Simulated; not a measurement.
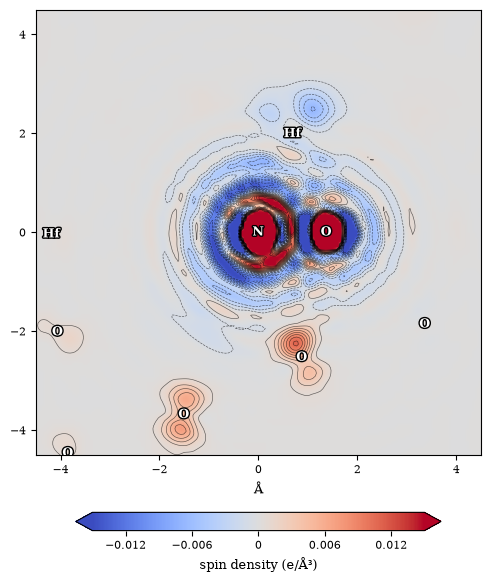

The picture shows: Interstitial N in HfO2 (48-site supercell, relaxed). Spin density (up less down): a map on a plane through the defect site (centre) and two of its neighbours; periodic copies of the defect may show near the edges.

Host space group P2_12_12; k mesh 2×2×2, Gaussian smearing of 0.05 eV; spin-polarised. The whole host distorts in the relaxation (its database cell isn't a minimum at this level), so more than the defect changes. The N atom has relaxed 0.9 Å away from where it was put; distances are from its end position. The host cell comes from a database of computed structures, not from a measurement. Periodic copies of the defect are only 8.7 Å apart, so its states may overlap. The defect started at one place with small seeded moments; other sites and spin states weren't tried.

These are results of DFT PBE, scalar-relativistic, plane waves, PAW, not measurements.

In a PAW calculation such maps are meaningful between the atoms, not at the nuclei.

How large is the moment, and where does it sit?

Answer. The supercell carries 1.0 μB.
- The unpaired spin is localised: about 95 % of it stands above the even share that like atoms far from the site hold, and about 80 % lies on the two atoms within 1.6 Å of the site, out of 49. The largest shares are on the N atom at the site (60 %) and one O atom 1.4 Å from the site (20 %).
- Shares are sums over atomic cells sized by the Bader volumes, so neighbours' cells catch the tails of the central atom's orbitals, and their own moments can be near zero or opposite.

Run times: 3 timed runs behind this (inputs of 48 to 49 atoms) needed 41 s to 47 min of wall time each, on 4 threads of Arm Neoverse N1. Launch command: `dft run input.yaml --threads 4 --pin off --max-ram 10240MiB --backend cpu --events-out ev --progress --plain --runs-dir out`. The machines were shared with other jobs. The program was a development build.
